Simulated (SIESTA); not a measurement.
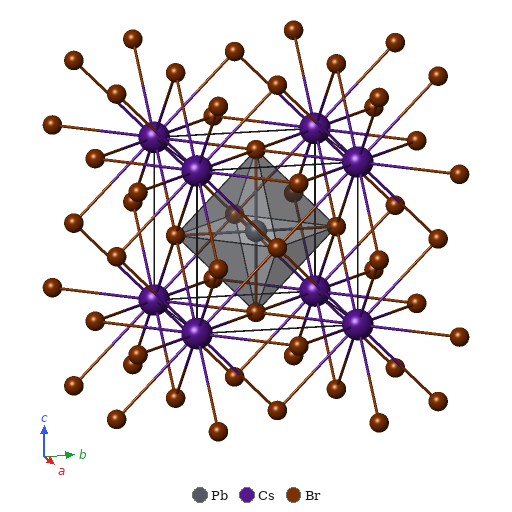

System: CsPbBr₃, space group Pm-3m (No. 221). The picture shows the conventional cell.

Structure:
```yaml
crystal:
  lattice:
    - [5.87000, 0.00000, 0.00000]
    - [0.00000, 5.87000, 0.00000]
    - [0.00000, 0.00000, 5.87000]
  atoms:
    - { symbol: Pb, position: [0.50000, 0.50000, 0.50000] }
    - { symbol: Cs, position: [0.00000, 0.00000, 0.00000] }
    - { symbol: Br, position: [0.50000, 0.50000, 0.00000] }
    - { symbol: Br, position: [0.50000, 0.00000, 0.50000] }
    - { symbol: Br, position: [0.00000, 0.50000, 0.50000] }
```

Computed with SIESTA 5.4.2: DFT in numerical atomic orbitals with pseudopotentials, no spin polarisation; energies at scaled volumes of the given cell, shape and fractions fixed, counted from the fit's minimum, third-order Birch-Murnaghan fit. Level: LDA.

k mesh 4×4×4; occupations Fermi–Dirac; smearing width 0.05 eV; potentials PseudoDojo 0.4 standard, converted to PSML, two zetas on semicore shells; program settings basis DZP, mesh cutoff 500 Ry.

Describe the result: the energy and pressure against volume. The volume takes the values 38.03, 38.83, 39.64, 40.45, 41.26, 42.07, 42.88 Å³/atom.

A third-order Birch–Murnaghan fit gives V0 = 39.18 Å³/atom, B0 = 25.6 GPa and B′ = 4.6. The energy is 2.87 meV/atom at volume 38.03 Å³/atom and 23.68 meV/atom at 42.88 Å³/atom; the lowest computed point is at volume 38.83 Å³/atom (0.23 meV/atom), and no other minimum shows. The pressure falls from 0.83 GPa at volume 38.03 Å³/atom to −1.88 GPa at 42.88 Å³/atom, and changes sign near 39.19 Å³/atom.

```
volume (Å³/atom)  energy (meV/atom)  pressure (GPa)
           38.03               2.87            0.83
           38.83               0.23            0.24
           39.64               0.43           -0.30
           40.45               3.15           -0.76
           41.26               8.06           -1.17
           42.07              14.97           -1.55
           42.88              23.68           -1.88
```

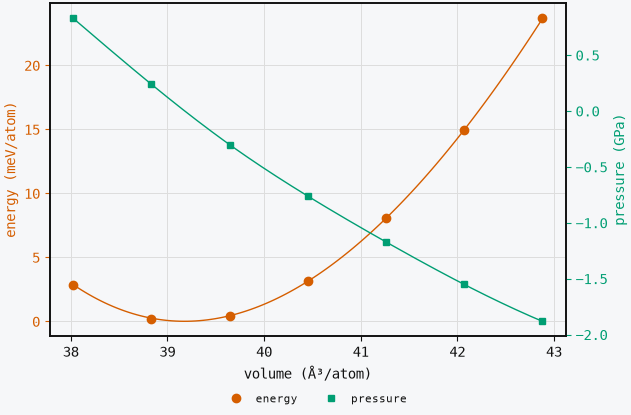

Keep in mind: mulliken charges mean little with such far-reaching orbitals; spin-orbit coupling left out, heavy elements.

A run of the LDA equation of state behind this (5 atoms in its input) took 5.5 min on one thread of AMD EPYC 7R43 (Zen 3). The host was shared with other jobs.
